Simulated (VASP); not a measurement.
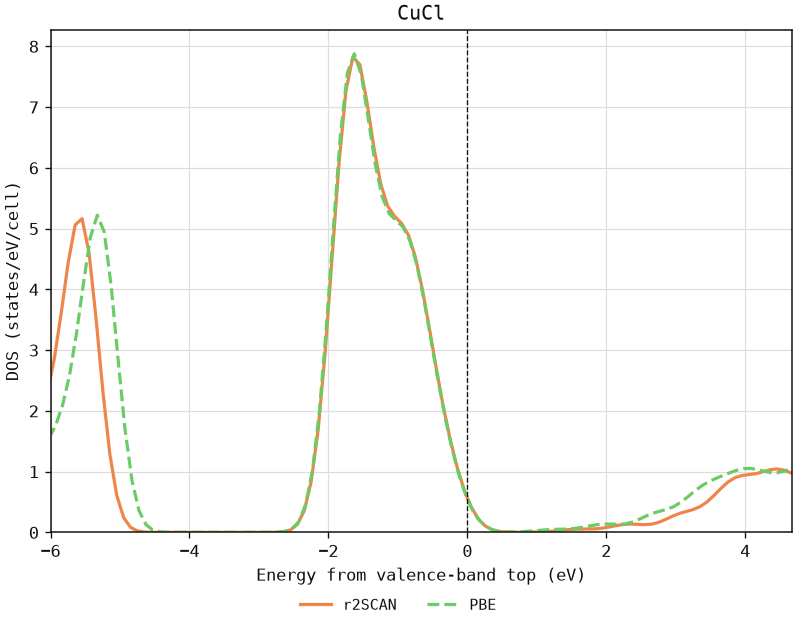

Total densities of states of zincblende CuCl, space group F-43m, 2 atoms in the primitive cell (cubic a = 5.300 Å), by two methods on the same cell. The DOS curves are built from the levels of the k mesh with Gaussians 0.55 eV wide, which also blur the band edges; ripples of that width can come from the mesh. Each is counted from its own valence-band top.

How do the methods compare?

Answer. r2SCAN gives a gap of 1.03 eV and PBE gives a gap of 0.67 eV.

Settings. r2SCAN: VASP PAW PBE potentials, release 64 (Cu, Cl), no spin polarisation, no spin-orbit coupling, 10×10×10 k mesh, 520 eV cutoff, Gaussian smearing of 0.03 eV (VASP). PBE: VASP PAW PBE potentials, release 64 (Cu, Cl), no spin polarisation, no spin-orbit coupling, 10×10×10 k mesh, 520 eV cutoff, Gaussian smearing of 0.03 eV (VASP).

Gaps are the smallest over all k points computed. The cell is at 2 GPa in r2SCAN and 4 GPa in PBE. LDA, GGA and most meta-GGA functionals understate gaps. The cell was derived from a database entry in an earlier step, so it needn't be the measured one. r2SCAN: the PAW data sets were made with another functional.

Wall times with 2 atoms in the input: PBE band structure, 51 s; r2SCAN band structure, 3.6 min. They ran on one MPI rank of AMD EPYC 9R45 (Zen 5). Launch command: `mpirun -np 1 vasp_std > vasp.out`. Each time covers all that its run computed. The hosts were shared with other jobs.
